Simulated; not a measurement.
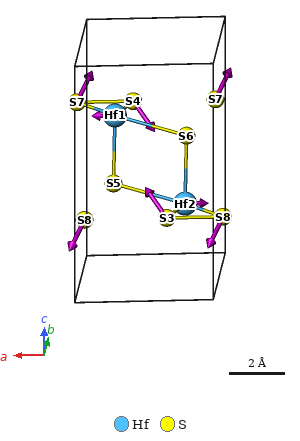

One vibrational mode of a crystal of HfS$_{3}$ at the zone centre. The purple arrows give the relative displacements of the atoms. Style: ball-and-stick. Shown: the cell of the calculation, from a free direction.

These are results of an electronic-structure code, DFT PBE, scalar-relativistic, plane waves, PAW, not measurements. (plane-wave cutoff 420 eV; k-point mesh 6 × 8 × 4; occupations fixed; no spin polarisation)

Frequencies are those without the non-analytic (LO–TO) term.

Q: What mode is this, and where does it lie in the spectrum?

A: This is the A_g mode at 89 cm⁻¹, optical level 4 of 21, counted from below, Raman-active by symmetry. Atoms of one kind move against one another, with no net shift of any sublattice; it mainly bends the Hf–S, S–S bonds; the kinetic energy is shared as S 65 %, Hf 35 %.

The PBE phonon run behind this needed 41 min of wall time on one thread of AMD EPYC 9R45 (Zen 5), with a peak memory of 2.1 GiB. The host was shared, so the time is rough. The program was a development build.
